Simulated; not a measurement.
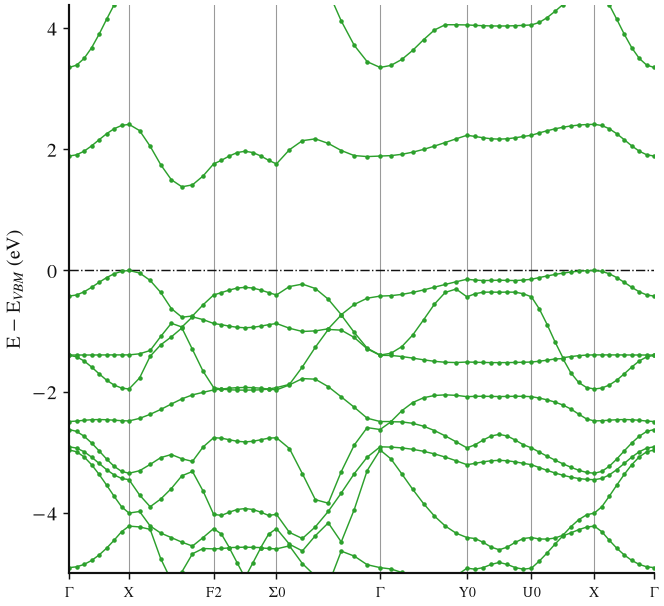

Band structure. Energies are counted from the top of the valence band. The path runs straight from each named point to the next.

> Which system does the plot belong to?
A. CuCl₂, space group C2/m (No. 12), 3 atoms in the cell; PBE
B. RbCl, space group Fm-3m (No. 225), 2 atoms in the cell; PBE
C. Li₂PdO₂, space group Immm, 5 atoms in the cell; PBE

C. The bands leave a gap. The gap along this path is 1.38 eV and indirect, from the valence-band top at X to the conduction-band bottom between X and F2; the smallest direct gap is 2.11 eV, between X and F2. The top valence level at X is a single band, not degenerate (spin aside). The top valence band spans 0.8 eV and the lowest conduction band 1.0 eV.

Method: DFT, PBE, PAW with the program's default frozen-core files, scalar-relativistic, no spin polarisation, 9×11×13 k mesh, 420 eV cutoff.

The atoms aren't at rest in this cell (largest force 1.2 eV/Å), so the relaxed material can differ. The cell is at 9 GPa in this functional.

Timing: 3 timed runs behind this (inputs of 2 to 5 atoms) needed 5.6 s to 3.7 min of wall time each, on 1 to 2 threads (processor not recorded). The program was a development build.
